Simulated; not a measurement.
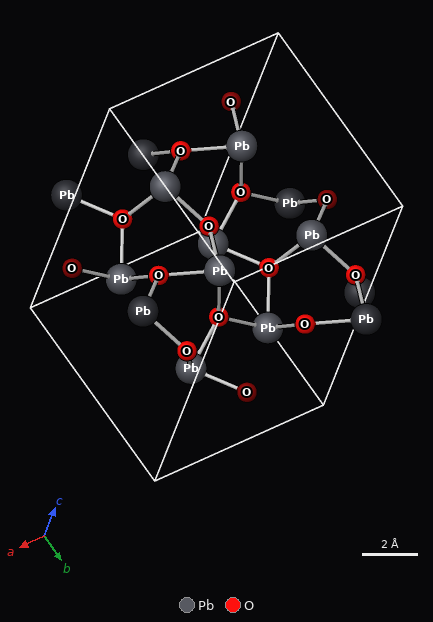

Fig. 1: The starting structure (ball-and-stick view of the cell of the calculation, seen at an oblique angle; neighbours outside the cell are drawn fainter). Near neighbours in the crystal (not all of them lie inside the picture): Pb has 3 O at 2.26 Å; O has 3 Pb at 2.26 Å.

Molecular dynamics, with input and output: PbO (part 1 of 2)

PbO (Pca2₁, 16 atoms in the cell), computed with DFT PBE+D3(BJ), scalar-relativistic, plane waves, PAW, no spin polarisation.

The structure derives from a Materials Project entry. Some settings of this run were made unusual or wrong on purpose.

## The input
```yaml
crystal:
  lattice:
    - [-5.8100286463, 0.0, 5.4698120932]
    - [5.8100286463, 0.0, 5.4698120932]
    - [0.0, 5.9749045972, -5.4698120932]
  atoms:
    - { symbol: Pb, position: [0.278515, 0.752596, 0.278627] }
    - { symbol: Pb, position: [0.778515, 0.252596, 0.278627] }
    - { symbol: Pb, position: [0.249888, 0.223969, 0.721373] }
    - { symbol: Pb, position: [0.749888, 0.723969, 0.721373] }
    - { symbol: Pb, position: [0.223969, 0.749888, 0.721373] }
    - { symbol: Pb, position: [0.723969, 0.249888, 0.721373] }
    - { symbol: Pb, position: [0.252596, 0.278515, 0.278627] }
    - { symbol: Pb, position: [0.752596, 0.778515, 0.278627] }
    - { symbol: O, position: [0.56793, 0.683597, 0.384477] }
    - { symbol: O, position: [0.06793, 0.183597, 0.384477] }
    - { symbol: O, position: [0.433453, 0.04912, 0.615523] }
    - { symbol: O, position: [0.933453, 0.54912, 0.615523] }
    - { symbol: O, position: [0.183597, 0.56793, 0.384477] }
    - { symbol: O, position: [0.683597, 0.06793, 0.384477] }
    - { symbol: O, position: [0.04912, 0.933453, 0.615523] }
    - { symbol: O, position: [0.54912, 0.433453, 0.615523] }
basis:
  ecutwfc: 420
kpoints:
  mp_grid: { grid: [2, 2, 2], shift: [0.5, 0.5, 0.5] }
hamiltonian:
  xc: pbe
  dispersion: d3bj
scf:
  occupations: { method: fermi_dirac, width: 0.0388 }
  lower_state_search: "off"
  convergence: { dr2_threshold: 1.0e-07 }
output:
  forces: true
  stress: true
md:
  timestep: 8.0
  n_steps: 26
  ensemble: npt_langevin
  temperature: 450.0
  initial_velocities: maxwell_boltzmann
  seed: 10489
  friction: 0.05
  pressure: 10.0
```

Hardware: 4 threads of Arm Neoverse N1, 54 GiB of memory available, shared host.

Launched with:
```bash
dft run input.yaml --threads 4 --pin off --max-ram 5120MiB --backend cpu --events-out ev --progress --plain --runs-dir out
```

## What the program printed
```
Warning: md: disabling space-group detection — thermal motion breaks the input geometry's symmetry, so no spatial operation reduces the k-mesh or symmetrises the density; time reversal is kept, so that k and −k are solved as one point where they differ and the mesh holds both, and exact exchange and, on two spinor components, a DFT+U term hold to it where the run has them: on two components no moment then forms, and a state that bears one, which a typed moment (crystal.atoms[].spin; refused beside efield: under a hybrid functional) reaches, can lie lower, under hf by electronvolts; crystal.symmetry.detect: false (a key that needs symmetry detection or time reversal refuses this as the deck is read) with time_reversal: false beside it drops time reversal too
Warning: md.ensemble: scf.convergence.dr2_threshold = 1e-7 eV (the SCF's general default) is looser than the 8e-8 eV advised for a trajectory that moves its cell on the stress, at its friction, temperature and timestep (5e-9 eV for each atom of the cell: 16). What an SCF threshold leaves in a stress goes as its square root, and in the free energy as the threshold itself, and one threshold admits the most on a small cell: of the crystals measured, under no hybrid functional and no lock of the moments, on runs that ended without the residual-converged pass, on stresses that held no estimate of that error, the worst erred by over 100 MPa in a component at 1e-7 eV an atom and by under 5 at 1e-10. Set scf.convergence.dr2_threshold to 8e-8 eV or tighter. The threshold is an SCF's pass mark: one that does not reach it within its budget of iterations ends unconverged, or closes short of it on a stop that the run arms, and scf.convergence.dr2_threshold's page says what that costs each kind of run
Engine: dft, aarch64-unknown-linux-gnu
Pseudopotentials: kind: paw
Pseudopotential: Pb, paw, valence charge 14, recommended cutoff 420 eV (normal), Pb.paw
Pseudopotential: O, paw, valence charge 6, recommended cutoff 420 eV (normal), O.paw
Functional definition: PBE
  parameter kappa = 0.804
  parameter beta = 0.06672455060314922
  exchange = pbe_x(kappa = kappa, mu = beta*pi^2/3)
  correlation = pbe_c(beta = beta)
Crystal: 16 atoms, lattice volume = 379.762 Å³
Basis set: ecut = 420 eV (smoothed over ±3.0 %; plane waves to 437.0 eV, density to 1747.9 eV), 7881 PW (Γ), exchange–correlation on 120×120×120 points (8 copies of the dense FFT grid, shifted against one another)
Bands: 96, of which v1, the nominal top of the filled ones, is band 80 counted from 1 (79 counted from 0)
Symmetry: 1 space group operations
k-points: 4 of 8 (time reversal used)
Non-local potential: Pb, projectors of the file, l = 0: 2, l = 1: 2, l = 2: 2, l = 3: 2
Non-local potential: O, projectors of the file, l = 0: 2, l = 1: 2, l = 2: 1
PAW form: soft (Blöchl's): semilocal exchange-correlation on the pseudo side does not see the compensation charge
PAW one-centre angular grid: Pb, 590 points (default); XC on 64 Gauss nodes
PAW one-centre angular grid: O, 110 points (default); XC on 64 Gauss nodes
Initial density: superposition of atomic densities (neutral atoms: chi_scale 0, normalization atom), corrected by the library's trained network
Initial wavefunctions: pseudopotential atomic-orbital guess
Functional: x = pbe(κ = 0.804, μ = 0.2195149727645171), c = pbe(β = 0.06672455060314922)
SCF iter   1: F=—  HF=-99791.494175 eV  |F-HF|=—  |Δ(HF+E_count)|=         —  Δρ=1.65e-3  dr2=1.45e-2  ethr=1.77e-3  ⟨swp⟩=6.5  Hψ=1745  notcnv=0
preconditioner: auto → Resta (q_TF=auto, 2.362 Å⁻¹)  ε∞=3.6  [insulator: Δε(μ)=2.596 eV  Ē_g=14.975 eV  σ=0.039 eV  W_gap=1.00  n_scr=72 (ndim 8)  ℏωp=24.1 eV  f_vac=0.087  D(μ)=0.00/eV (n_scr^D=0)  ε∞_Penn≈3.6]
SCF iter   2: F=—  HF=-99791.496449 eV  |F-HF|=—  |Δ(HF+E_count)|=   2.27e-3  Δρ=9.73e-4  dr2=2.17e-3  ethr=9.09e-6  ⟨swp⟩=2.0  Hψ=707  notcnv=0  defer=11
SCF iter   3: F=—  HF=-99791.497031 eV  |F-HF|=—  |Δ(HF+E_count)|=   5.83e-4  Δρ=4.12e-4  dr2=7.49e-4  ethr=1.36e-6  ⟨swp⟩=2.0  Hψ=675  notcnv=0  defer=11
SCF iter   4: F=—  HF=-99791.497464 eV  |F-HF|=—  |Δ(HF+E_count)|=   4.32e-4  Δρ=1.34e-4  dr2=5.74e-5  ethr=4.68e-7  ⟨swp⟩=2.0  Hψ=483  notcnv=0  defer=11
SCF iter   5: F=—  HF=-99791.497662 eV  |F-HF|=—  |Δ(HF+E_count)|=   1.99e-4  Δρ=3.25e-5  dr2=3.71e-6  ethr=3.59e-8  ⟨swp⟩=3.0  Hψ=675  notcnv=0  defer=11
SCF iter   6: F=—  HF=-99791.497667 eV  |F-HF|=—  |Δ(HF+E_count)|=   4.28e-6  Δρ=1.59e-5  dr2=1.03e-6  ethr=2.32e-9  ⟨swp⟩=2.0  Hψ=483  notcnv=0  defer=11
SCF iter   7: F=—  HF=-99791.497667 eV  |F-HF|=—  |Δ(HF+E_count)|=   3.52e-7  Δρ=1.53e-5  dr2=9.27e-7  ethr=6.44e-10  ⟨swp⟩=2.0  Hψ=675  notcnv=0  defer=11
SCF iter   8: F=—  HF=-99791.497667 eV  |F-HF|=—  |Δ(HF+E_count)|=   7.58e-8  Δρ=5.92e-6  dr2=1.42e-7  ethr=5.79e-10  ⟨swp⟩=2.0  Hψ=436  notcnv=0  defer=11
SCF iter   9: F=-99791.497667 eV  HF=-99791.497667 eV  |F-HF|=3.39e-9  |Δ(HF+E_count)|=   2.43e-9  Δρ=1.27e-6  dr2=6.70e-9  ethr=6.25e-11  ⟨swp⟩=4.5  Hψ=1166  notcnv=0
SCF 1 converged in 9 iterations: F = -99791.497667 eV  dr2 = 6.70e-9
  greatest PAW one-centre occupation: 0.981 electrons in one spin orbital (limit 2), on the Pb atom at site 2 (counted from 0), in its partial waves of l = 2
md step     0: t =     0.00 fs  T =   421.9 K  F+E_penalty+E_count = -99791.49766702 eV  E_kin = 0.872505 eV  conserved = -99767.15259806 eV  P_inst = -1.7367 GPa  V = 379.7621 Å³  selection 1  (9 SCF iters)
Crystal: 16 atoms, lattice volume = 379.621 Å³
Initial density: handed on by an earlier stage of this run
Initial wavefunctions: those handed on with the density
iter 1 solved again at ethr=2.76e-5 eV; its pass at ethr=3.10e-3 eV (dr2=4.41e-2 eV) is discarded
SCF iter   1: F=—  HF=-99791.437045 eV  |F-HF|=—  |Δ(HF+E_count)|=         —  Δρ=4.86e-3  dr2=4.35e-2  ethr=2.76e-5  ⟨swp⟩=2.8  Hψ=2333  notcnv=0
preconditioner: auto → Resta (q_TF=auto, 2.362 Å⁻¹)  ε∞=3.6  [insulator: Δε(μ)=2.541 eV  Ē_g=14.955 eV  σ=0.039 eV  W_gap=1.00  n_scr=72 (ndim 8)  ℏωp=24.1 eV  f_vac=0.085  D(μ)=0.00/eV (n_scr^D=0)  ε∞_Penn≈3.6]
SCF iter   2: F=—  HF=-99791.431221 eV  |F-HF|=—  |Δ(HF+E_count)|=   5.82e-3  Δρ=2.40e-3  dr2=1.48e-2  ethr=2.72e-5  ⟨swp⟩=2.0  Hψ=496  notcnv=0
SCF iter   3: F=—  HF=-99791.430776 eV  |F-HF|=—  |Δ(HF+E_count)|=   4.44e-4  Δρ=1.63e-3  dr2=9.69e-3  ethr=9.23e-6  ⟨swp⟩=2.0  Hψ=724  notcnv=0
SCF iter   4: F=—  HF=-99791.429236 eV  |F-HF|=—  |Δ(HF+E_count)|=   1.54e-3  Δρ=2.45e-4  dr2=2.43e-4  ethr=6.05e-6  ⟨swp⟩=2.0  Hψ=630  notcnv=0
SCF iter   5: F=—  HF=-99791.429290 eV  |F-HF|=—  |Δ(HF+E_count)|=   5.39e-5  Δρ=1.43e-4  dr2=7.56e-5  ethr=1.52e-7  ⟨swp⟩=2.0  Hψ=605  notcnv=0
SCF iter   6: F=—  HF=-99791.429469 eV  |F-HF|=—  |Δ(HF+E_count)|=   1.79e-4  Δρ=6.22e-5  dr2=1.38e-5  ethr=4.73e-8  ⟨swp⟩=2.0  Hψ=692  notcnv=0
SCF iter   7: F=—  HF=-99791.429473 eV  |F-HF|=—  |Δ(HF+E_count)|=   4.41e-6  Δρ=2.11e-5  dr2=1.81e-6  ethr=8.61e-9  ⟨swp⟩=2.0  Hψ=481  notcnv=0
SCF iter   8: F=—  HF=-99791.429474 eV  |F-HF|=—  |Δ(HF+E_count)|=   9.25e-7  Δρ=1.46e-5  dr2=8.64e-7  ethr=1.13e-9  ⟨swp⟩=2.0  Hψ=700  notcnv=0
SCF iter   9: F=-99791.429474 eV  HF=-99791.429474 eV  |F-HF|=3.42e-8  |Δ(HF+E_count)|=   4.60e-8  Δρ=2.67e-6  dr2=2.91e-8  ethr=6.25e-11  ⟨swp⟩=3.8  Hψ=1367  notcnv=0
SCF 2 converged in 9 iterations: F = -99791.429474 eV  dr2 = 2.91e-8
  greatest PAW one-centre occupation: 0.981 electrons in one spin orbital (limit 2), on the Pb atom at site 4 (counted from 0), in its partial waves of l = 2
md step     1: t =     8.00 fs  T =   345.5 K  F+E_penalty+E_count = -99791.42947441 eV  E_kin = 0.714447 eV  conserved = -99767.14959778 eV  P_inst = -1.8532 GPa  V = 379.6209 Å³  selection 1  (9 SCF iters, 3 dispersion substeps)
[... from here on the SCF iterations and repeated set-up lines of each step are left out, up to the last step ...]
SCF 3 converged in 9 iterations: F = -99791.316569 eV  dr2 = 2.86e-8
md step     2: t =    16.00 fs  T =   320.9 K  F+E_penalty+E_count = -99791.31656917 eV  E_kin = 0.663574 eV  conserved = -99767.14788421 eV  P_inst = -1.7618 GPa  V = 378.8414 Å³  selection 1  (9 SCF iters, 3 dispersion substeps)
SCF 4 converged in 9 iterations: F = -99791.240983 eV  dr2 = 3.60e-8
md step     3: t =    24.00 fs  T =   360.5 K  F+E_penalty+E_count = -99791.24098325 eV  E_kin = 0.745669 eV  conserved = -99767.15278843 eV  P_inst = -1.6733 GPa  V = 377.1581 Å³  selection 1  (9 SCF iters, 3 dispersion substeps)
SCF 5 converged in 9 iterations: F = -99791.181056 eV  dr2 = 5.90e-8
md step     4: t =    32.00 fs  T =   340.5 K  F+E_penalty+E_count = -99791.18105589 eV  E_kin = 0.704209 eV  conserved = -99767.15038558 eV  P_inst = -1.7067 GPa  V = 375.2740 Å³  selection 1  (9 SCF iters, 3 dispersion substeps)
SCF 6 converged in 9 iterations: F = -99791.149872 eV  dr2 = 4.43e-8
md step     5: t =    40.00 fs  T =   315.2 K  F+E_penalty+E_count = -99791.14987159 eV  E_kin = 0.651894 eV  conserved = -99767.15568979 eV  P_inst = -1.6884 GPa  V = 373.8647 Å³  selection 1  (9 SCF iters, 3 dispersion substeps)
SCF 7 converged in 9 iterations: F = -99791.123946 eV  dr2 = 3.05e-8
md step     6: t =    48.00 fs  T =   474.3 K  F+E_penalty+E_count = -99791.12394554 eV  E_kin = 0.980901 eV  conserved = -99767.16082131 eV  P_inst = -1.3081 GPa  V = 372.7643 Å³  selection 1  (9 SCF iters, 3 dispersion substeps)
SCF 8 converged in 9 iterations: F = -99791.080357 eV  dr2 = 1.58e-8
md step     7: t =    56.00 fs  T =   523.1 K  F+E_penalty+E_count = -99791.08035681 eV  E_kin = 1.081867 eV  conserved = -99767.15901747 eV  P_inst = -0.7203 GPa  V = 371.7357 Å³  selection 1  (9 SCF iters, 3 dispersion substeps)
SCF 9 converged in 9 iterations: F = -99791.042425 eV  dr2 = 4.08e-8
md step     8: t =    64.00 fs  T =   452.4 K  F+E_penalty+E_count = -99791.04242464 eV  E_kin = 0.935554 eV  conserved = -99767.14863044 eV  P_inst = -0.2687 GPa  V = 370.5640 Å³  selection 1  (9 SCF iters, 3 dispersion substeps)
SCF 10 converged in 9 iterations: F = -99791.137704 eV  dr2 = 3.86e-8
md step     9: t =    72.00 fs  T =   416.2 K  F+E_penalty+E_count = -99791.13770376 eV  E_kin = 0.860724 eV  conserved = -99767.15325089 eV  P_inst = -0.3563 GPa  V = 369.1832 Å³  selection 1  (9 SCF iters, 3 dispersion substeps)
SCF 11 converged in 9 iterations: F = -99791.213482 eV  dr2 = 5.95e-8
md step    10: t =    80.00 fs  T =   512.1 K  F+E_penalty+E_count = -99791.21348246 eV  E_kin = 1.059093 eV  conserved = -99767.16063227 eV  P_inst = -0.5333 GPa  V = 367.8544 Å³  selection 1  (9 SCF iters, 3 dispersion substeps)
SCF 12 converged in 9 iterations: F = -99791.157246 eV  dr2 = 5.89e-8
md step    11: t =    88.00 fs  T =   400.1 K  F+E_penalty+E_count = -99791.15724585 eV  E_kin = 0.827499 eV  conserved = -99767.15335125 eV  P_inst = -0.7170 GPa  V = 366.4144 Å³  selection 1  (9 SCF iters, 3 dispersion substeps)
SCF 13 converged in 9 iterations: F = -99791.059266 eV  dr2 = 4.02e-8
md step    12: t =    96.00 fs  T =   455.7 K  F+E_penalty+E_count = -99791.05926589 eV  E_kin = 0.942394 eV  conserved = -99767.16602326 eV  P_inst = -0.7538 GPa  V = 365.0625 Å³  selection 1  (9 SCF iters, 3 dispersion substeps)
SCF 14 converged in 9 iterations: F = -99790.875519 eV  dr2 = 1.59e-8
md step    13: t =   104.00 fs  T =   394.1 K  F+E_penalty+E_count = -99790.87551936 eV  E_kin = 0.814997 eV  conserved = -99767.15097196 eV  P_inst = -0.4831 GPa  V = 363.7209 Å³  selection 1  (9 SCF iters, 3 dispersion substeps)
SCF 15 converged in 9 iterations: F = -99790.808867 eV  dr2 = 3.43e-8
md step    14: t =   112.00 fs  T =   468.5 K  F+E_penalty+E_count = -99790.80886678 eV  E_kin = 0.969032 eV  conserved = -99767.17678216 eV  P_inst = -0.1157 GPa  V = 362.3506 Å³  selection 1  (9 SCF iters, 3 dispersion substeps)
SCF 16 converged in 9 iterations: F = -99790.707773 eV  dr2 = 6.87e-8
md step    15: t =   120.00 fs  T =   476.5 K  F+E_penalty+E_count = -99790.70777290 eV  E_kin = 0.985474 eV  conserved = -99767.17423183 eV  P_inst = 0.2022 GPa  V = 361.4997 Å³  selection 1  (9 SCF iters, 3 dispersion substeps)
SCF 17 converged in 9 iterations: F = -99790.695454 eV  dr2 = 5.82e-8
md step    16: t =   128.00 fs  T =   562.6 K  F+E_penalty+E_count = -99790.69545416 eV  E_kin = 1.163619 eV  conserved = -99767.16881712 eV  P_inst = 0.5779 GPa  V = 360.8246 Å³  selection 1  (9 SCF iters, 3 dispersion substeps)
SCF 18 converged in 9 iterations: F = -99790.836471 eV  dr2 = 4.35e-8
md step    17: t =   136.00 fs  T =   484.2 K  F+E_penalty+E_count = -99790.83647071 eV  E_kin = 1.001388 eV  conserved = -99767.17903010 eV  P_inst = 0.6517 GPa  V = 359.9493 Å³  selection 1  (9 SCF iters, 3 dispersion substeps)
SCF 19 converged in 9 iterations: F = -99790.786819 eV  dr2 = 4.35e-8
md step    18: t =   144.00 fs  T =   496.3 K  F+E_penalty+E_count = -99790.78681857 eV  E_kin = 1.026496 eV  conserved = -99767.16532031 eV  P_inst = 0.8819 GPa  V = 359.0059 Å³  selection 1  (9 SCF iters, 3 dispersion substeps)
SCF 20 converged in 9 iterations: F = -99790.719773 eV  dr2 = 6.38e-9
md step    19: t =   152.00 fs  T =   288.5 K  F+E_penalty+E_count = -99790.71977341 eV  E_kin = 0.596665 eV  conserved = -99767.13984559 eV  P_inst = 0.8136 GPa  V = 358.1492 Å³  selection 1  (9 SCF iters, 3 dispersion substeps)
SCF 21 converged in 9 iterations: F = -99790.881364 eV  dr2 = 3.20e-8
md step    20: t =   160.00 fs  T =   321.4 K  F+E_penalty+E_count = -99790.88136355 eV  E_kin = 0.664794 eV  conserved = -99767.14833796 eV  P_inst = 0.3292 GPa  V = 357.5014 Å³  selection 1  (9 SCF iters, 3 dispersion substeps)
SCF 22 converged in 9 iterations: F = -99791.005601 eV  dr2 = 2.18e-8
md step    21: t =   168.00 fs  T =   582.8 K  F+E_penalty+E_count = -99791.00560084 eV  E_kin = 1.205426 eV  conserved = -99767.17557227 eV  P_inst = 0.0744 GPa  V = 357.0173 Å³  selection 1  (9 SCF iters, 3 dispersion substeps)
SCF 23 converged in 9 iterations: F = -99790.871365 eV  dr2 = 2.41e-8
md step    22: t =   176.00 fs  T =   462.3 K  F+E_penalty+E_count = -99790.87136473 eV  E_kin = 0.956205 eV  conserved = -99767.16977623 eV  P_inst = 0.3356 GPa  V = 356.1419 Å³  selection 1  (9 SCF iters, 3 dispersion substeps)
SCF 24 converged in 9 iterations: F = -99790.702946 eV  dr2 = 4.57e-8
md step    23: t =   184.00 fs  T =   488.6 K  F+E_penalty+E_count = -99790.70294603 eV  E_kin = 1.010464 eV  conserved = -99767.17157577 eV  P_inst = 0.8577 GPa  V = 354.8003 Å³  selection 1  (9 SCF iters, 3 dispersion substeps)
SCF 25 converged in 10 iterations: F = -99790.687414 eV  dr2 = 4.72e-8
md step    24: t =   192.00 fs  T =   549.2 K  F+E_penalty+E_count = -99790.68741355 eV  E_kin = 1.135890 eV  conserved = -99767.16739766 eV  P_inst = 0.8886 GPa  V = 353.5758 Å³  selection 1  (10 SCF iters, 3 dispersion substeps)
SCF 26 converged in 10 iterations: F = -99790.785911 eV  dr2 = 8.55e-8
md step    25: t =   200.00 fs  T =   599.6 K  F+E_penalty+E_count = -99790.78591116 eV  E_kin = 1.240052 eV  conserved = -99767.17814679 eV  P_inst = 0.5560 GPa  V = 352.5537 Å³  selection 1  (10 SCF iters, 3 dispersion substeps)
Crystal: 16 atoms, lattice volume = 351.170 Å³
Basis set: ecut = 420 eV (smoothed over ±3.0 %; plane waves to 437.0 eV, density to 1747.9 eV), 7283 PW (Γ), exchange–correlation on 120×120×120 points (8 copies of the dense FFT grid, shifted against one another)
iter 1 solved again at ethr=6.40e-5 eV; its pass at ethr=3.10e-3 eV (dr2=1.02e-1 eV) is discarded
```

Timing: the PBE+D3(BJ) dynamics run behind this (16 atoms in its input) took 4.6 min (wall time) on 4 threads of Arm Neoverse N1. The machine was shared, so the time is rough. The program was a development build.
